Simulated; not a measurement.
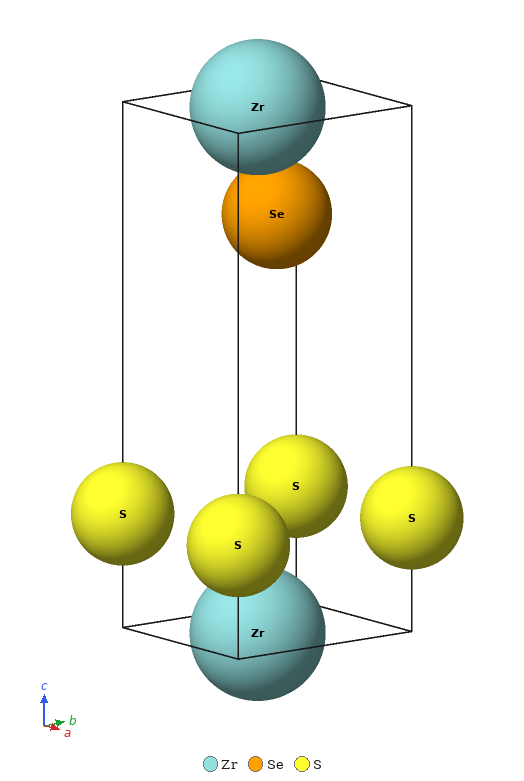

View slightly off an axis, drawn as a spheres-only model. Lines trace the edges of the simulation cell.

```
CELL_PARAMETERS angstrom
3.74104 0.00000 0.00000
-1.87052 3.23983 0.00000
0.00000 0.00000 6.80647
ATOMIC_POSITIONS crystal
Zr 0.66667 0.33333 0.01231
Se 0.33333 0.66667 0.77144
S 0.00000 0.00000 0.21625
```

Setup: unnamed code, DFT PBE, scalar-relativistic, plane waves, PAW; plane-wave cutoff 420 eV, 12×12×4 k-points, Gaussian smearing of 0.02 eV, no spin polarisation.

State the Bader charges by element.

Answer. Zr +2.00 e; Se -0.93 e; S -1.07 e.

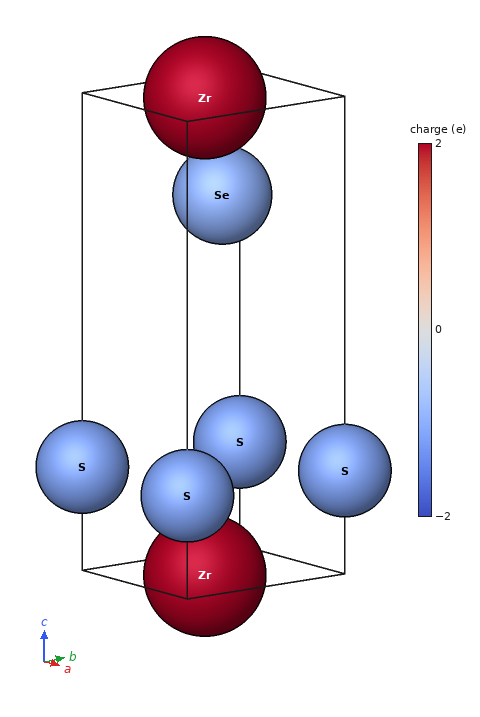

The atoms coloured by those charges.

Origin of the cell: a structure listed in the Materials Project. Earlier steps of the study, as a rule a relaxation of our own, may have changed the cell and positions, so they can lie some per cent off the listed ones. A calculation with the program used it as input.

Run time: a run of the PBE single point behind this (3 atoms in its input) took 1.7 min on one thread of Intel Xeon Platinum 8259CL (Skylake/Cascade Lake), with a peak memory of 0.57 GiB. The host was shared, so the time is rough. The program was a development build.
